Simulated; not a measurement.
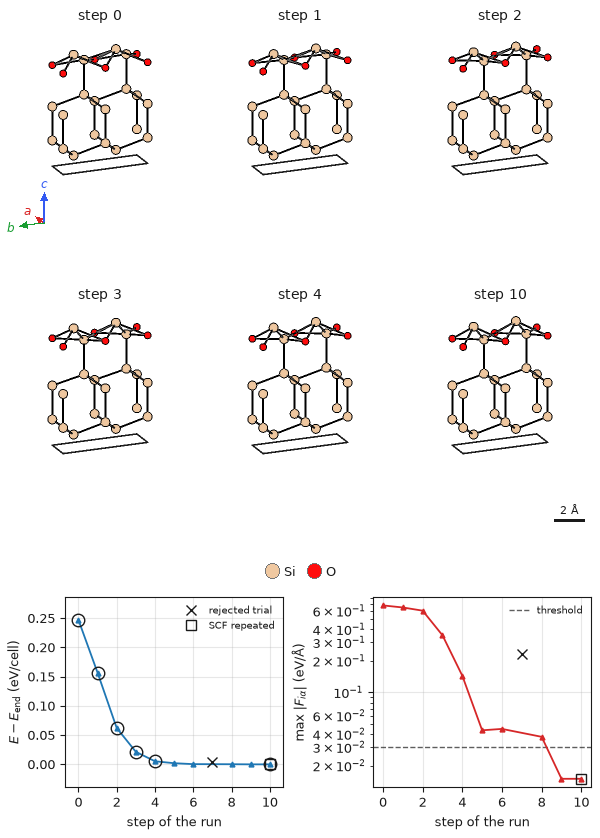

Frames of a constrained relaxation of a slab of composition Si6O (cut from the Fd-3m phase), marked on the history of the run. A ball-and-stick model of the 1 × 2 repeat of the cell, outlined in the plane, without the vacuum, seen from a free direction.

Case: O put at a hollow Si-Si site. The slab is the (1 1 1) face of Si with O on it. 3 atoms are held fixed.

Theory: DFT PBEsol, scalar-relativistic, plane waves, PAW. (plane-wave cutoff 420 eV; k-point mesh 9 × 9 × 1; occupations gaussian; smearing width 0.05 eV; collinear spin; dipole correction; atoms relaxed in a fixed cell; force threshold 0.03 eV/Å; at most 70 steps)

Q: Describe the path.

A: A Si atom moves most: 0.49 Å along the normal (+c). By element the largest moves are Si 0.49 Å, O 0.38 Å. The cell doesn't change. Some distances before and after: Si–Si 2.318 → 2.527 Å, O–Si 2.425 → 2.468 Å, Si–Si 2.412 → 2.371 Å, O–Si 2.239 → 2.222 Å. Bond angles that change, for instance: Si–Si–Si 111.9° → 98.9°. The energy falls by 0.247 eV per cell of the calculation in 8 accepted moves (10 points after the start). The largest force component left free by the constraints goes from 0.68 to 0.015 eV/Å. The line search rejected the trial step at point 7 of the run, counted from 0. 1 step only repeated the SCF at the same geometry. Cost: 3.1 min on 1 thread of Intel(R) Xeon(R) 6975P-C (Granite Rapids), on a shared host, peak memory 0.66 GiB. From step 0 to 1: the O atom moves most (0.14 Å), energy −90.4 meV per cell of the calculation. From step 1 to 2: the O atom moves most (0.19 Å), energy −94.6 meV per cell of the calculation. From step 2 to 3: a Si atom moves most (0.20 Å), energy −40.8 meV per cell of the calculation. From step 3 to 4: a Si atom moves most (0.07 Å), energy −16.1 meV per cell of the calculation. From step 4 to 10: a Si atom moves most (0.06 Å), energy −5.3 meV per cell of the calculation.

```json
{"step": "0", "E − E(0), meV/atom": "0.00", "largest force component, eV/Å": "0.6773", "note": ""}
{"step": "1", "E − E(0), meV/atom": "-12.92", "largest force component, eV/Å": "0.6474", "note": ""}
{"step": "2", "E − E(0), meV/atom": "-26.43", "largest force component, eV/Å": "0.6035", "note": ""}
{"step": "3", "E − E(0), meV/atom": "-32.25", "largest force component, eV/Å": "0.3512", "note": ""}
{"step": "4", "E − E(0), meV/atom": "-34.56", "largest force component, eV/Å": "0.1442", "note": ""}
{"step": "5", "E − E(0), meV/atom": "-35.03", "largest force component, eV/Å": "0.0434", "note": ""}
{"step": "6", "E − E(0), meV/atom": "-35.26", "largest force component, eV/Å": "0.0448", "note": ""}
{"step": "7", "E − E(0), meV/atom": "-34.70", "largest force component, eV/Å": "0.2325", "note": "rejected"}
{"step": "8", "E − E(0), meV/atom": "-35.28", "largest force component, eV/Å": "0.0376", "note": ""}
{"step": "9", "E − E(0), meV/atom": "-35.31", "largest force component, eV/Å": "0.0150", "note": ""}
{"step": "10", "E − E(0), meV/atom": "-35.31", "largest force component, eV/Å": "0.0150", "note": "same geometry, SCF repeated"}
```

Limits of the set-up: the periodic images lie only 3.8 Å apart, so the values are limited by the cell's size.
